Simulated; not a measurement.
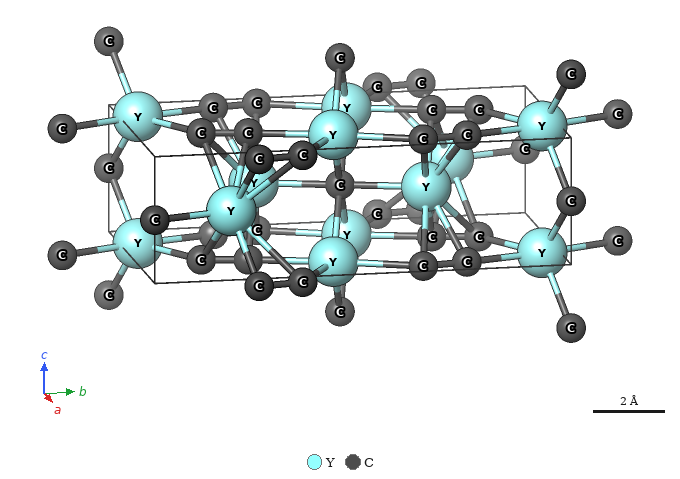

Fig. 1: The structure as given in the input (ball-and-stick view of the cell of the calculation, seen slightly off an axis; bonded neighbours outside the cell are drawn too). Near neighbours in the crystal (not all of them lie inside the picture): Y has 5 C at 2.41 to 2.70 Å; Y has 9 C at 2.44 to 2.89 Å; C has 6 Y at 2.44 to 2.49 Å; C has 1 C at 1.33 Å and 5 Y at 2.41 to 2.62 Å; C has 1 C at 1.33 Å and 6 Y at 2.59 to 2.89 Å.

# Run report: Y4C5, field-gradient calculation

The run: field-gradient calculation of Y4C5 (Pbam, 18 atoms in the cell). Method and program: DFT, PBE, plane waves, PAW, Ueff = 2 eV on Y d, no spin polarisation.

The structure derives from a Materials Project entry. Figures and captions count atoms from 1; the log counts them from 0 in places.

## Log
```
Y: projections on atomic orbitals take those of the free atom [Ar 3d10] 4s2 4p6 4d1 5s2, of charge +0.00 (hamiltonian.pseudopotentials.projection_atoms); the dataset's partial waves leave at most 3.7e-6 of an orbital's norm unspanned inside its sphere
C: projections on atomic orbitals take those of the free atom [He] 2s2 2p2, of charge +0.00 (hamiltonian.pseudopotentials.projection_atoms); the dataset's partial waves leave at most 3.7e-9 of an orbital's norm unspanned inside its sphere
scf.n_extra_bands = 4 over 64 filled bands (N_el = 128.0): the run solves 68 bands
Y: output.efg is read without spin–orbit coupling, which moves field gradients at and beside such atoms by some per cent and up to a factor of two; PAW files take it under magnetization.noncollinear and magnetization.spin_orbit
Engine: dft, aarch64-unknown-linux-gnu
Pseudopotentials: kind: paw
Pseudopotential: Y, paw, valence charge 11, recommended cutoff 420 eV (normal), Y.paw
Pseudopotential: C, paw, valence charge 4, recommended cutoff 420 eV (normal), C.paw
Functional definition: PBE
  parameter kappa = 0.804
  parameter beta = 0.06672455060314922
  exchange = pbe_x(kappa = kappa, mu = beta*pi^2/3)
  correlation = pbe_c(beta = beta)
Crystal: 18 atoms, lattice volume = 289.259 Å³
Basis set: ecut = 420 eV, 5661 PW (Γ), exchange–correlation on 90×160×50 points (8 copies of the dense FFT grid, shifted against one another)
Bands: 68, of which v1, the nominal top of the filled ones, is band 64 counted from 1 (63 counted from 0)
Symmetry: 8 space group operations
Space group: Pbam (ITA 55), of the structure as read, at distance tolerance 6.6e-5 Å
k-points: 30 of 135
Non-local potential: Y, projectors of the file, l = 0: 3, l = 1: 2, l = 2: 2, l = 3: 1
Non-local potential: C, projectors of the file, l = 0: 2, l = 1: 2, l = 2: 1
PAW form: soft (Blöchl's): semilocal exchange-correlation on the pseudo side does not see the compensation charge
PAW one-centre angular grid: Y, 590 points (default); XC on 64 Gauss nodes
PAW one-centre angular grid: C, 110 points (default); XC on 64 Gauss nodes
Initial density: superposition of atomic densities (chi_scale 0.1, normalization cell, long waves of neutral atoms under a Hubbard term (reshape's long-wave potential 0.05 eV rms, cloud 2.66 Å wide))
Initial wavefunctions: pseudopotential atomic-orbital guess
Functional: x = pbe(κ = 0.804, μ = 0.2195149727645171), c = pbe(β = 0.06672455060314922)
SCF iter   1: F=—  HF=-33301.244560 eV  |F-HF|=—  |Δ(HF+E_count)|=         —  Δρ=8.36e-2  dr2=3.98e1  ethr=3.10e-3  ⟨swp⟩=4.8  Hψ=8070  notcnv=0
SCF iter   2: F=—  HF=-33293.492996 eV  |F-HF|=—  |Δ(HF+E_count)|=    7.75e0  Δρ=3.20e-2  dr2=4.99e0  ethr=3.10e-3  ⟨swp⟩=3.0  Hψ=4061  notcnv=0
SCF iter   3: F=—  HF=-33292.802873 eV  |F-HF|=—  |Δ(HF+E_count)|=   6.90e-1  Δρ=1.45e-2  dr2=1.41e0  ethr=3.10e-3  ⟨swp⟩=2.7  Hψ=3490  notcnv=0
SCF iter   4: F=—  HF=-33292.531550 eV  |F-HF|=—  |Δ(HF+E_count)|=   2.71e-1  Δρ=4.22e-3  dr2=7.60e-2  ethr=1.10e-3  ⟨swp⟩=2.9  Hψ=3282  notcnv=0
SCF iter   5: F=—  HF=-33292.520686 eV  |F-HF|=—  |Δ(HF+E_count)|=   1.09e-2  Δρ=1.47e-3  dr2=1.36e-2  ethr=5.93e-5  ⟨swp⟩=2.1  Hψ=3588  notcnv=0
SCF iter   6: F=—  HF=-33292.520127 eV  |F-HF|=—  |Δ(HF+E_count)|=   5.59e-4  Δρ=2.83e-4  dr2=3.88e-4  ethr=1.06e-5  ⟨swp⟩=2.1  Hψ=2859  notcnv=0
SCF iter   7: F=—  HF=-33292.520176 eV  |F-HF|=—  |Δ(HF+E_count)|=   4.95e-5  Δρ=1.11e-4  dr2=6.43e-5  ethr=3.03e-7  ⟨swp⟩=2.0  Hψ=3021  notcnv=0
SCF iter   8: F=—  HF=-33292.519800 eV  |F-HF|=—  |Δ(HF+E_count)|=   3.76e-4  Δρ=6.53e-5  dr2=1.74e-5  ethr=5.03e-8  ⟨swp⟩=2.0  Hψ=3003  notcnv=0
SCF iter   9: F=—  HF=-33292.519798 eV  |F-HF|=—  |Δ(HF+E_count)|=   2.78e-6  Δρ=1.15e-5  dr2=4.97e-7  ethr=1.36e-8  ⟨swp⟩=2.0  Hψ=2997  notcnv=0
SCF iter  10: F=-33292.519798 eV  HF=-33292.519798 eV  |F-HF|=1.27e-9  |Δ(HF+E_count)|=   2.00e-7  Δρ=2.21e-6  dr2=2.19e-8  ethr=7.81e-11  ⟨swp⟩=6.2  Hψ=8195  notcnv=0
SCF 1 converged in 10 iterations: F = -33292.519798 eV  dr2 = 2.19e-8
  greatest PAW one-centre occupation: 0.993 electrons in one spin orbital (limit 2), on the Y atom at site 3 (counted from 0), in its partial waves of l = 0
```

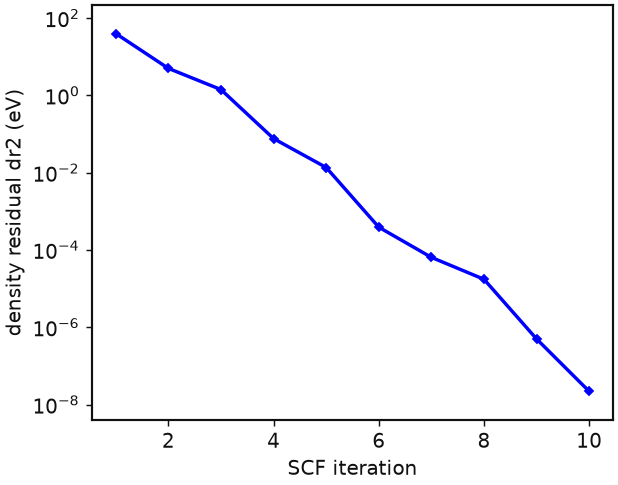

Fig. 2: Convergence of the self-consistent field: density residual dr2 against the SCF iteration. The residual falls at every step.

```
SCF converged after 10 iterations
Free energy (F): -33292.519798 eV
Harris-Foulkes:  -33292.519798 eV  (|F-HF|=1.27e-9)
Internal energy: -33292.466775 eV  (E = F + TS)
E sigma→0 (E₀):  -33292.493286 eV
Entropy (-TS):   -0.053023 eV (-2.946 meV/atom)
Fermi energy:    11.170495 eV
--- Per-component energies (eV) ---
  E_band       = -666.929761
  E_kinetic    = 3330.754714
  E_local      = -5465.380509  (includes V_loc(G=0)·N_el)
  E_nonlocal   = 669.815568
  E_hartree    = 1736.888495
  E_xc         = -1875.427682
  E_vxc        = -2198.606235  (∫ρ·V_xc dr)
  E_hubbard    = 12.258277  (on-site DFT+U / exact-exchange correction)
  E_vhub       = 9.188543  (the Hubbard potential's part of the band-sum identity)
  E_paw        = -23590.478504  (= ΣΔE_a)
  E_vpaw       = -486.477401  (= ΣTr[D̂ρ^β])
  E_aug_tail   = 0.000090  (compensation charges beyond the density's cutoff)
  E_ewald      = -8110.897225
  E_smearing   = -0.053023  (= −TS)
  E_closure    = -0.000000  (closes the sum)
  Σ components = -33292.519798   (vs F -33292.519798, Δ=0.00e0)
--- Forces (eV/Å), atoms counted from 1 ---
  atom   1  Y     -0.07753265     0.02544149     0.00000000
  atom   2  Y      0.07753265    -0.02544149    -0.00000000
  atom   3  Y     -0.07753265    -0.02544149     0.00000000
  atom   4  Y      0.07753265     0.02544149    -0.00000000
  atom   5  Y      0.03125514    -0.05067380    -0.00000000
  atom   6  Y     -0.03125514     0.05067380     0.00000000
  atom   7  Y      0.03125514     0.05067380    -0.00000000
  atom   8  Y     -0.03125514    -0.05067380     0.00000000
  atom   9  C     -0.00000000     0.00000000     0.00000000
  atom  10  C      0.00000000     0.00000000     0.00000000
  atom  11  C     -0.10000996    -0.38681189     0.00000000
  atom  12  C      0.10000996     0.38681189    -0.00000000
  atom  13  C     -0.10000996     0.38681189     0.00000000
  atom  14  C      0.10000996    -0.38681189     0.00000000
  atom  15  C      0.07546214     0.41853920     0.00000000
  atom  16  C     -0.07546214    -0.41853920    -0.00000000
  atom  17  C     -0.07546214     0.41853920    -0.00000000
  atom  18  C      0.07546214    -0.41853920     0.00000000
  max |Σ_I F_I| component: 5.55e-17 eV/Å
--- Stress (GPa, compression-positive) ---
        2.919430      -0.000000      -0.000000
       -0.000000       3.514683       0.000000
       -0.000000       0.000000       2.134975
  P = ⅓ Tr σ = 2.8564 GPa (28.564 kbar)
--- PAW observables at the nuclei: V_zz in 10²¹ V/m², potentials from the cell's mean, atoms counted from 1 ---
  atom   1  Y  V_zz =    -6.694648   η = 0.3600   by run symmetry: allowed
            electrostatic potential = -5716.588479 V   contact ρ = 443895.435565 e/Å³
  atom   2  Y  V_zz =    -6.694648   η = 0.3600   by run symmetry: allowed
            electrostatic potential = -5716.588479 V   contact ρ = 443895.435565 e/Å³
  atom   3  Y  V_zz =    -6.694648   η = 0.3600   by run symmetry: allowed
            electrostatic potential = -5716.588479 V   contact ρ = 443895.435565 e/Å³
  atom   4  Y  V_zz =    -6.694648   η = 0.3600   by run symmetry: allowed
            electrostatic potential = -5716.588479 V   contact ρ = 443895.435565 e/Å³
  atom   5  Y  V_zz =    +7.243441   η = 0.9837   by run symmetry: allowed
            electrostatic potential = -5716.373149 V   contact ρ = 443890.262394 e/Å³
  atom   6  Y  V_zz =    +7.243441   η = 0.9837   by run symmetry: allowed
            electrostatic potential = -5716.373149 V   contact ρ = 443890.262394 e/Å³
  atom   7  Y  V_zz =    +7.243441   η = 0.9837   by run symmetry: allowed
            electrostatic potential = -5716.373149 V   contact ρ = 443890.262394 e/Å³
  atom   8  Y  V_zz =    +7.243441   η = 0.9837   by run symmetry: allowed
            electrostatic potential = -5716.373149 V   contact ρ = 443890.262394 e/Å³
  atom   9  C  V_zz =    +0.534816   η = 0.5991   by run symmetry: allowed
            electrostatic potential = -419.957549 V   contact ρ = 869.491528 e/Å³
  atom  10  C  V_zz =    +0.534816   η = 0.5991   by run symmetry: allowed
            electrostatic potential = -419.957549 V   contact ρ = 869.491528 e/Å³
  atom  11  C  V_zz =    -3.838488   η = 0.0387   by run symmetry: allowed
            electrostatic potential = -419.186388 V   contact ρ = 869.634603 e/Å³
  atom  12  C  V_zz =    -3.838488   η = 0.0387   by run symmetry: allowed
            electrostatic potential = -419.186388 V   contact ρ = 869.634603 e/Å³
  atom  13  C  V_zz =    -3.838488   η = 0.0387   by run symmetry: allowed
            electrostatic potential = -419.186388 V   contact ρ = 869.634603 e/Å³
  atom  14  C  V_zz =    -3.838488   η = 0.0387   by run symmetry: allowed
            electrostatic potential = -419.186388 V   contact ρ = 869.634603 e/Å³
  atom  15  C  V_zz =    -4.828840   η = 0.1217   by run symmetry: allowed
            electrostatic potential = -418.603726 V   contact ρ = 870.034242 e/Å³
  atom  16  C  V_zz =    -4.828840   η = 0.1217   by run symmetry: allowed
            electrostatic potential = -418.603726 V   contact ρ = 870.034242 e/Å³
  atom  17  C  V_zz =    -4.828840   η = 0.1217   by run symmetry: allowed
            electrostatic potential = -418.603726 V   contact ρ = 870.034242 e/Å³
  atom  18  C  V_zz =    -4.828840   η = 0.1217   by run symmetry: allowed
            electrostatic potential = -418.603726 V   contact ρ = 870.034242 e/Å³
--- Band table (eV; the first three rows and the last of 30) ---
  k-point 0: bands = ["-31.3740", "-31.3641", "-31.3355", "-31.3244", "-31.1600", "-31.1544", "-31.1152", "-31.1151", "-11.8861", "-11.8134", "-11.6455", "-11.5562", "-11.5492", "-11.5283", "-11.4683", "-11.4012", "-11.3646", "-11.3536", "-11.3187", "-11.2970", "-11.2581", "-11.2101", "-11.1878", "-11.1557", "-11.1042", "-11.0890", "-11.0887", "-11.0665", "-11.0650", "-11.0232", "-11.0167", "-10.9992", "-3.9378", "-3.8318", "-3.1839", "-3.1640", "2.2251", "2.2356", "3.8120", "4.1470", "4.4968", "4.6967", "5.0003", "5.2283", "6.4602", "6.6098", "6.6705", "7.0066", "7.1878", "7.5245", "7.5521", "7.7018", "7.8192", "7.8302", "8.7385", "8.7603", "9.4825", "9.5269", "9.8497", "9.8823", "10.6922", "10.8575", "11.4508", "11.6628", "11.6755", "11.7681", "12.1447", "12.3556"]
  k-point 1: bands = ["-31.3709", "-31.3604", "-31.3335", "-31.3239", "-31.1572", "-31.1539", "-31.1150", "-31.1148", "-11.8629", "-11.8007", "-11.6286", "-11.5553", "-11.5327", "-11.5238", "-11.4729", "-11.4532", "-11.4412", "-11.3755", "-11.3354", "-11.3310", "-11.2537", "-11.1899", "-11.1750", "-11.1708", "-11.1342", "-11.1014", "-11.0970", "-11.0905", "-11.0856", "-11.0259", "-11.0154", "-10.9983", "-3.8605", "-3.7607", "-3.2237", "-3.1997", "2.2825", "2.2889", "3.8130", "4.1813", "4.5077", "4.7359", "5.1500", "5.3631", "6.3825", "6.6183", "6.6851", "6.8703", "7.0429", "7.3455", "7.4823", "7.7074", "7.7292", "7.8800", "8.8473", "8.8859", "9.5088", "9.5371", "9.6980", "9.7198", "10.7702", "10.8386", "11.1922", "11.4087", "11.6389", "11.6667", "12.0583", "12.4068"]
  k-point 2: bands = ["-31.3615", "-31.3509", "-31.3280", "-31.3223", "-31.1514", "-31.1496", "-31.1139", "-31.1135", "-11.8050", "-11.7702", "-11.6205", "-11.5880", "-11.5827", "-11.5652", "-11.5084", "-11.4773", "-11.4631", "-11.4624", "-11.4073", "-11.3039", "-11.3005", "-11.2527", "-11.1763", "-11.1714", "-11.1677", "-11.1577", "-11.1285", "-11.1035", "-11.1006", "-11.0516", "-11.0068", "-10.9972", "-3.6648", "-3.5812", "-3.3259", "-3.2938", "2.4153", "2.4166", "3.8170", "4.2650", "4.5360", "4.8340", "5.5457", "5.7200", "6.1113", "6.2379", "6.6376", "6.7193", "6.9891", "7.1317", "7.3567", "7.4664", "7.7949", "7.9542", "9.1264", "9.1976", "9.4192", "9.4347", "9.5411", "9.5721", "10.5061", "10.6361", "10.7610", "10.9905", "11.0725", "11.8735", "12.2526", "12.6595"]
  k-point 29: bands = ["-31.3310", "-31.3285", "-31.3246", "-31.3226", "-31.1302", "-31.1284", "-31.1183", "-31.1175", "-11.7909", "-11.7575", "-11.7202", "-11.7013", "-11.6490", "-11.6188", "-11.5838", "-11.5574", "-11.5011", "-11.4936", "-11.3100", "-11.2943", "-11.2876", "-11.2835", "-11.2603", "-11.2502", "-11.2118", "-11.1977", "-11.1577", "-11.1464", "-11.1258", "-11.1189", "-11.0642", "-11.0604", "-3.4303", "-3.4050", "-3.3556", "-3.3300", "2.6329", "2.6331", "4.2515", "4.4150", "4.5895", "4.7454", "5.7434", "5.8155", "6.1191", "6.1925", "6.5104", "6.5707", "6.7000", "6.7530", "7.3191", "7.4032", "7.7476", "7.7945", "8.9418", "8.9829", "9.3982", "9.4058", "9.5514", "9.5745", "9.9846", "10.0778", "10.3614", "10.6275", "10.7571", "10.9898", "12.1629", "12.4500"]
Occupation matrices written to [file]
--- Löwdin populations: 18 sites ---
  site symbol       q [e]
     0      Y     10.3077
     1      Y     10.3077
     2      Y     10.3077
     3      Y     10.3077
     4      Y     10.2213
     5      Y     10.2213
     6      Y     10.2213
     7      Y     10.2213
     8      C      4.8255
     9      C      4.8255
    10      C      4.4789
    11      C      4.4789
    12      C      4.4789
    13      C      4.4789
    14      C      4.4654
    15      C      4.4654
    16      C      4.4654
    17      C      4.4654
  spilling = 0.003561 (of n_electrons = 128.000000)
```

## File populations.tsv
```
# site	symbol	l	j	q
# orbitals = lowdin
# n_electrons = 128.000000
# spilling = 0.003561
# projection_atom_Y: [Ar 3d10] 4s2 4p6 4d1 5s2
# projection_atom_C: [He] 2s2 2p2
0	Y	0_4S	-	1.955518
0	Y	0_5S	-	0.456529
0	Y	1_4P	-	5.968646
0	Y	2_4D	-	1.926970
1	Y	0_4S	-	1.955518
1	Y	0_5S	-	0.456529
1	Y	1_4P	-	5.968646
1	Y	2_4D	-	1.926970
2	Y	0_4S	-	1.955518
2	Y	0_5S	-	0.456529
2	Y	1_4P	-	5.968646
2	Y	2_4D	-	1.926970
3	Y	0_4S	-	1.955518
3	Y	0_5S	-	0.456529
3	Y	1_4P	-	5.968646
3	Y	2_4D	-	1.926970
4	Y	0_4S	-	1.957116
4	Y	0_5S	-	0.383090
4	Y	1_4P	-	5.974201
4	Y	2_4D	-	1.906940
5	Y	0_4S	-	1.957116
5	Y	0_5S	-	0.383090
5	Y	1_4P	-	5.974201
5	Y	2_4D	-	1.906940
6	Y	0_4S	-	1.957116
6	Y	0_5S	-	0.383090
6	Y	1_4P	-	5.974201
6	Y	2_4D	-	1.906940
7	Y	0_4S	-	1.957116
7	Y	0_5S	-	0.383090
7	Y	1_4P	-	5.974201
7	Y	2_4D	-	1.906940
8	C	0_2S	-	1.338523
8	C	1_2P	-	3.487012
9	C	0_2S	-	1.338523
9	C	1_2P	-	3.487012
10	C	0_2S	-	1.182759
10	C	1_2P	-	3.296141
11	C	0_2S	-	1.182759
11	C	1_2P	-	3.296141
12	C	0_2S	-	1.182759
12	C	1_2P	-	3.296141
13	C	0_2S	-	1.182759
13	C	1_2P	-	3.296141
14	C	0_2S	-	1.236982
14	C	1_2P	-	3.228397
15	C	0_2S	-	1.236982
15	C	1_2P	-	3.228397
16	C	0_2S	-	1.236982
16	C	1_2P	-	3.228397
17	C	0_2S	-	1.236982
17	C	1_2P	-	3.228397
```

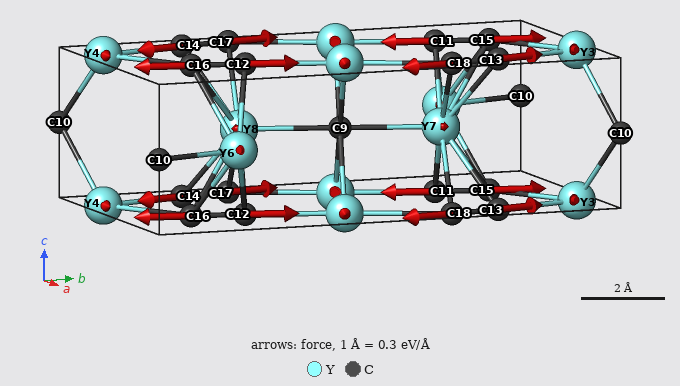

Fig. 3: Forces on the atoms as red arrows (ball-and-stick view of the cell of the calculation, seen slightly off an axis; atoms are numbered from 1 in the order of the input). The largest act on C15, C16, C17, C18 (0.43 eV/Å); C11, C12, C13, C14 (0.40 eV/Å). The geometry is not a stationary point of this energy.

The run was set up as follows.

## Input
```yaml
crystal:
  lattice:
    - [6.59126917, 0.0, 0.0]
    - [0.0, 11.96341893, 0.0]
    - [0.0, 0.0, 3.66828226]
  atoms:
    - { symbol: "Y", position: [0.25629954, 0.54269464, 0.0] }
    - { symbol: "Y", position: [0.74370046, 0.45730536, 0.0] }
    - { symbol: "Y", position: [0.75629954, 0.95730536, 0.0] }
    - { symbol: "Y", position: [0.24370046, 0.04269464, 0.0] }
    - { symbol: "Y", position: [0.10760191, 0.80447297, 0.5] }
    - { symbol: "Y", position: [0.89239809, 0.19552703, 0.5] }
    - { symbol: "Y", position: [0.60760191, 0.69552703, 0.5] }
    - { symbol: "Y", position: [0.39239809, 0.30447297, 0.5] }
    - { symbol: C, position: [0.5, 0.5, 0.5] }
    - { symbol: C, position: [0.0, 0.0, 0.5] }
    - { symbol: C, position: [0.3618945, 0.73541468, 0.0] }
    - { symbol: C, position: [0.6381055, 0.26458532, 0.0] }
    - { symbol: C, position: [0.8618945, 0.76458532, 0.0] }
    - { symbol: C, position: [0.1381055, 0.23541468, 0.0] }
    - { symbol: C, position: [0.40112322, 0.84417111, 0.0] }
    - { symbol: C, position: [0.59887678, 0.15582889, 0.0] }
    - { symbol: C, position: [0.09887678, 0.34417111, 0.0] }
    - { symbol: C, position: [0.90112322, 0.65582889, 0.0] }
kpoints:
  mp_grid: { grid: [5, 3, 9] }
scf:
  occupations: { method: fermi_dirac, width: 0.05 }
  n_extra_bands: 4
  mixing: { preconditioner: kerker_dos }
hamiltonian:
  xc: pbe
  pseudopotentials: { kind: paw }
  hubbard: { sites: [{ species: "Y", l: d, u_eff: 2.0 }], double_counting: fll }
output:
  forces: true
  stress: true
  populations: true
  efg: { contact_densities: true }
```

Run as:
```bash
dft run input.yaml --threads 1 --pin off --max-ram 2560MiB --backend cpu --events-out ev --progress --plain --runs-dir out
```

## Key numbers

- outcome: converged
- space group (tolerance 0.01 Å): Pbam (55)
- electrons treated: 128
- free energy: −33292.5198 eV
- Fermi energy: 11.170 eV
- pressure: 2.86 GPa
- field gradient V_zz (10²¹ V/m²): Y −6.69, Y −6.69, Y −6.69, Y −6.69, Y 7.24, Y 7.24, Y 7.24, Y 7.24 (the first 8 of 18 sites)
- largest force (length of the vector): 0.425 eV/Å
- hardware: 1 thread of Arm Neoverse V1, 24 GiB of memory available, shared host
- wall time: 89 s
- peak memory: 1.3 GiB

## Remarks

Settings chosen away from the usual ones: hamiltonian.hubbard = {"sites": [{"species": "Y", "l": "d", "u_eff": 2.0}], "double_counting": "fll"}, scf.n_extra_bands = 4, scf.mixing.preconditioner = "kerker_dos". The program warns: the field gradients leave out spin–orbit coupling.
